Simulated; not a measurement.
System: SiO2, space group P6_322 (No. 182), 12 atoms in the cell.

```xyz
12
Lattice="5.0617 0.0000 0.0000 -2.5308 4.3835 0.0000 0.0000 0.0000 8.5953" Properties=species:S:1:pos:R:3 pbc="T T T"
Si    2.5308    1.4612    8.0551
Si    2.5308    1.4612    4.8378
Si    0.0000    2.9224    0.5402
Si    0.0000    2.9224    3.7575
O    -1.0474    1.8142    0.0000
O     1.0474    1.8142    4.2976
O     2.9668    0.0000    4.2976
O     1.4834    2.5693    0.0000
O    -1.4834    2.5693    4.2976
O     2.5308    1.4612    6.4465
O     0.0000    2.9224    2.1488
O     2.0949    0.0000    0.0000
```

Method: DFT PBEsol, scalar-relativistic, plane waves, PAW, no spin polarisation, 6×6×4 k mesh.

What does the optical spectrum look like?

The smallest direct gap is 5.59 eV; the absorption coefficient reaches a twentieth of its peak at about 7.6 eV, so absorption builds up slowly above the gap. The most prominent peaks of the absorption coefficient (xx = yy) lie at 10.1 eV (8.7), 11.9 eV (10) and 13.2 eV (8.5), heights in 10⁵ cm⁻¹. For zz they lie at 9.8 eV (11), 11.9 eV (9.3) and 13.7 eV (9). Two diagonal components agree and the third differs: the response is uniaxial. It doesn't absorb visible light: direct transitions start above 3.2 eV, in the ultraviolet.

Independent particles: no excitons or local fields.

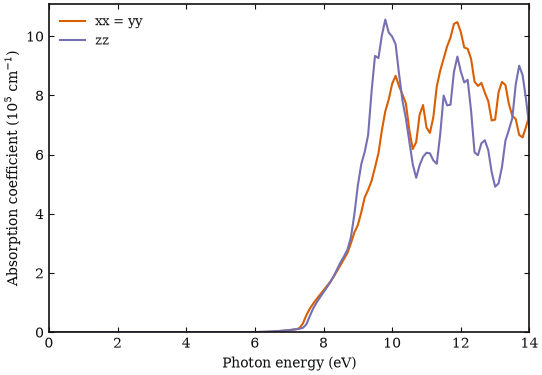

Optical absorption coefficient from interband transitions, 12×12×6 mesh, 0.1 eV broadening.

Cost: the PBEsol single point behind this (12 atoms in its input) needed 2.6 min of wall time on 4 threads of AMD EPYC 9B14 (Zen 4), with a peak memory of 3.3 GiB. Launch command: `dft run input.yaml --threads 4 --pin off --max-ram 12288MiB --backend cpu --events-out ev --progress --plain --runs-dir out`. The host was shared with other jobs. The program was a development build.
